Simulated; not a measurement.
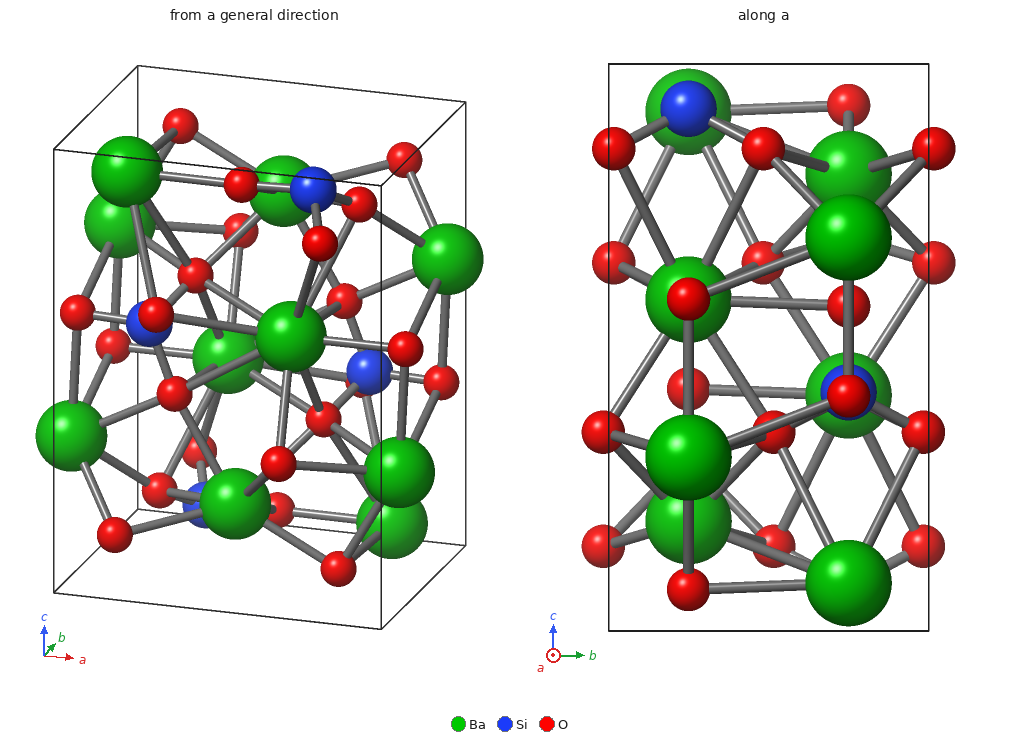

The image is a ball-and-stick drawing of a crystal, viewed from a general direction and along the a axis. The conventional unit cell is outlined; an atom on or near a face, edge or corner is repeated at each equivalent position.

Cell constants: a = 7.51 Å, b = 5.77 Å, c = 10.22 Å, α = 90.00°, β = 90.00°, γ = 90.00°.

> Formula?

Ba$_{2}$SiO$_{4}$. The cell holds 8 Ba, 4 Si, 16 O, counting shared atoms by their share.

> To which atoms is each Si bonded?

Each Si has four O in a tetrahedral arrangement at about 1.6 Å.

> What extended units do the bonds make?

With all bonds counted the structure is a three-dimensional framework. Leaving out the bonds to Ba, what remains is separate SiO4 groups.

Starting structure: a structure as deposited in the Crystallography Open Database. The atoms were relaxed in a fixed cell with DFT, PBE, plane-wave PAW, scalar-relativistic.

Run time: the run behind this (28 atoms in its input) took 3.7 min (wall time) on one thread of Intel Xeon Platinum 8259CL (Skylake/Cascade Lake). The host was shared, so the time is rough. The program was a development build.
